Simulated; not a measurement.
```xyz
16
Lattice="0.0000 5.4697 -5.4697 5.4697 5.4697 0.0000 5.4697 0.0000 -5.4697" Properties=species:S:1:pos:R:3 pbc="T T T"
Se    1.3657    1.3645   -1.3588
Si    4.0941    4.0956   -1.3508
Si    1.3436    4.0961   -4.0886
Si    4.0962    6.8545   -4.0914
Si    4.0932    1.3518   -4.0869
Si    6.8836    4.0997   -4.0900
Si    4.0953    4.1001   -6.8586
Si    6.8388    6.8352   -6.8311
Si    5.3754    5.3578   -2.8365
Si    2.8169    2.8287   -2.8227
Si    5.4722    8.1967   -5.4714
Si    2.8289    5.3594   -5.3573
Si    8.2058    5.4792   -5.4757
Si    5.3694    2.8485   -5.3497
Si    8.1987    8.1858   -8.1844
Si    5.4759    5.4783   -8.1920
```

All numbers below come from an electronic-structure code, DFT PBE, scalar-relativistic, plane waves, PAW.

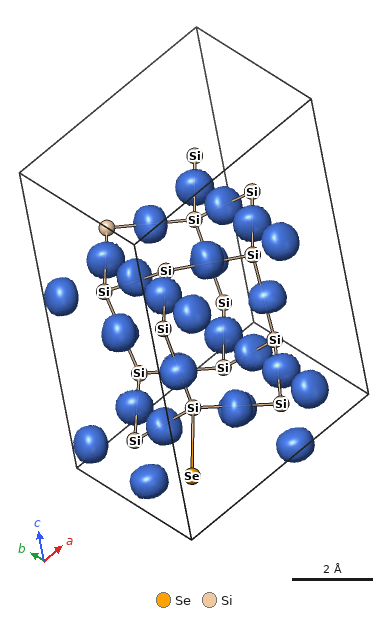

Si$_{15}$Se (cell with a defect). Isosurface of the ELF at 0.9 (blue), seen slightly off an axis. Core shells and regions of very low density are left out. Sticks mark near contacts.

> Where are the electrons localised?

At this value the surface marks out 28 regions between bonded Si–Si atoms, counted in one cell of 16 atoms. Any copies at cell faces, edges or corners count once. Along the contacts the grid gives the following. Si–Si (2.32 Å): the ELF peaks at about 0.95 between the atoms. Si–Se (2.53 Å): the ELF peaks at about 0.80 between the atoms.

Cost: a run of the PBE relaxation behind this (16 atoms in its input) needed 44 s (wall time) on 2 threads of Arm Neoverse V1, with a peak memory of 0.66 GiB. Command: `dft run input.yaml --threads 2 --pin off --max-ram 5120MiB --backend cpu --events-out ev --progress --plain --runs-dir out`. The host was shared, so the time is rough. The program was a development build.
